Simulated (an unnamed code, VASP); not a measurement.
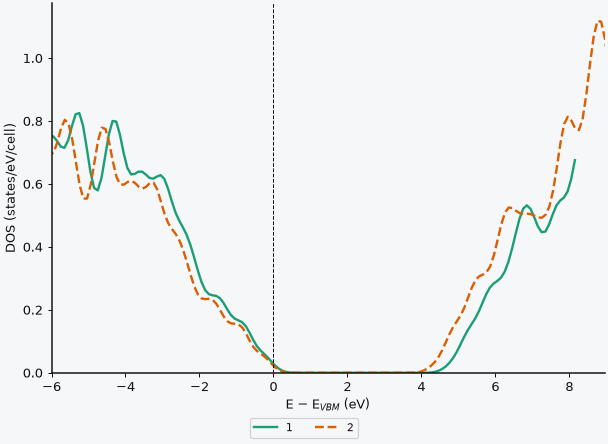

Total densities of states of diamond-type C, space group Fd-3m, 2 atoms in the primitive cell (cubic a = 3.567 Å), by two methods on the same cell. The DOS curves are built from the levels of the k mesh with Gaussians 0.55 eV wide, which also blur the band edges; ripples of that width can come from the mesh. Each is counted from its own valence-band top.

Question: Which curve is which? The methods: MS2 (VASP), r2SCAN (unnamed code).

Answer: 1 is MS2 (VASP); 2 is r2SCAN (unnamed code). MS2 (VASP) gives a gap of 4.78 eV and r2SCAN (unnamed code) gives a gap of 4.35 eV.

Settings. MS2 (VASP): VASP PAW PBE potentials, release 64 (C), no spin polarisation, no spin-orbit coupling, 13×13×13 k mesh, 520 eV cutoff, Fermi-Dirac smearing of 0.05 eV (VASP 6.6.1). r2SCAN (unnamed code): unnamed-code PAW, no spin polarisation, no spin-orbit coupling, 13×13×13 k mesh, 500 eV cutoff, Fermi-Dirac smearing of 0.05 eV (unnamed code).

Gaps are the smallest over all k points computed. The two runs differ in program as well. The cell is at −2 GPa in r2SCAN (unnamed code) and −5 GPa in MS2 (VASP). The PAW data sets were made with another functional. LDA, GGA and most meta-GGA functionals understate gaps. At ambient pressure diamond is metastable; the stable form of carbon is graphite.

How long it took:

|  | VASP | unnamed code |
| --- | --- | --- |
| wall time | not given | 2.2 s |
| run on | 1 core | 2 threads |
| processor | Intel Xeon Platinum 8488C (Sapphire Rapids) | Arm Neoverse N1 |
| launch command | `mpirun -np 1 vasp_std > vasp.out` | `dft run input.yaml --threads 2 --pin off --max-ram 5632MiB --backend cpu --events-out ev --progress --plain --runs-dir out` |

Each time is that of a single run on a host shared with other jobs, which can slow it. A run may also have computed things that aren't shown. The unnamed code was a development build. These times show the scale of the cost.
